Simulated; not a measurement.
A periodic structure is given below.

```cif
data_structure
_symmetry_space_group_name_H-M 'P 1'
_symmetry_Int_Tables_number 1
_cell_length_a 5.1054
_cell_length_b 5.1054
_cell_length_c 5.5850
_cell_angle_alpha 90.000
_cell_angle_beta 90.000
_cell_angle_gamma 120.000
_cell_volume 126.07
loop_
_atom_site_label
_atom_site_type_symbol
_atom_site_fract_x
_atom_site_fract_y
_atom_site_fract_z
_atom_site_occupancy
Si1 Si 0.00000 0.51367 0.16667 1
Si2 Si 0.48633 0.48633 0.50000 1
Si3 Si 0.51367 0.00000 0.83333 1
O1 O 0.58396 0.76279 0.69055 1
O2 O 0.76279 0.58396 0.30945 1
O3 O 0.82117 0.23721 0.97612 1
O4 O 0.41604 0.17883 0.64278 1
O5 O 0.17883 0.41604 0.35722 1
O6 O 0.23721 0.82117 0.02388 1
```

Question: What would you see if this were drawn?

Answer: Formula: SiO2. Space group: P3_121 (No. 152). Lattice: primitive hexagonal. The cell comprises 3 formula units: 3 Si, 6 O. The polyhedra are SiO4 tetrahedra; they share corners. About every Si there are four O in a tetrahedral arrangement at 1.63 Å. The neighbours of O are two Si in a bent arrangement at 1.63 Å. The bonds build a three-dimensional framework.

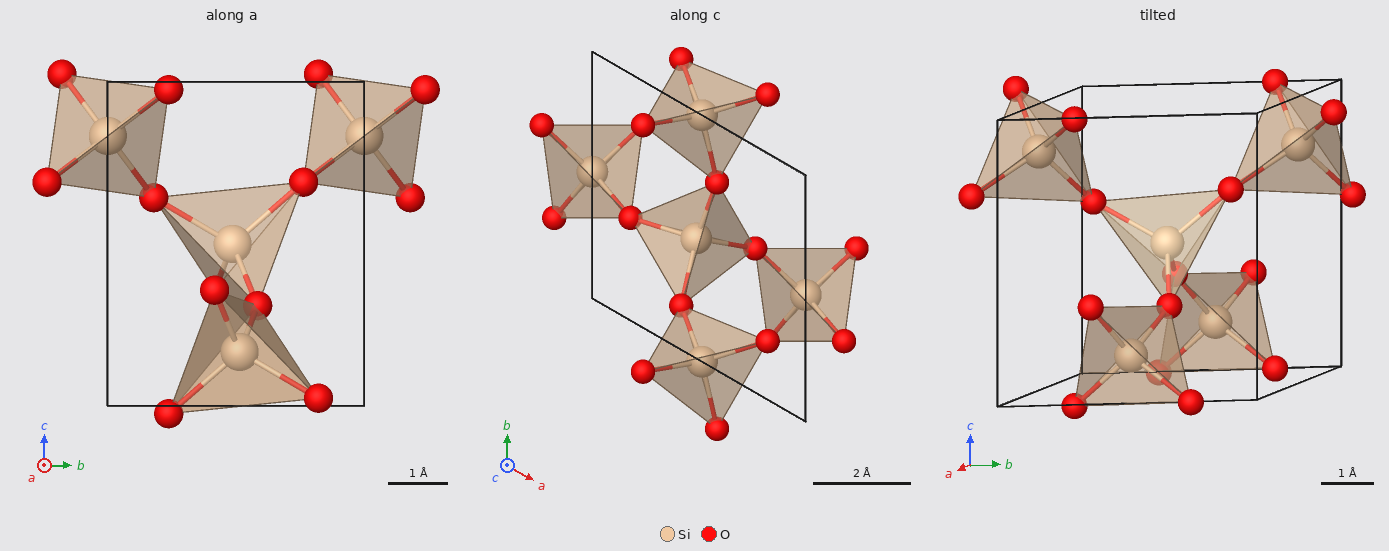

The figure gives a polyhedral picture of the atoms, viewed along the a axis, along the c axis and slightly off an axis. The conventional unit cell is drawn as a box. Some atoms of the next cells are drawn as well. Colours: silicon light orange, oxygen red.

The structure comes from a structure listed in the Materials Project. The cell was then strained or its atoms displaced on purpose. It was run through an electronic-structure code as a DFT input.

A run of the PBE single point behind this (9 atoms in its input) took 4 s (wall time) on 2 threads of Arm Neoverse V2, with a peak memory of 0.35 GiB. Command: `dft run input.yaml --threads 2 --pin off --max-ram 5120MiB --backend cpu --events-out ev --progress --plain --runs-dir out`. The host was shared, so the time is rough. The program was a development build.
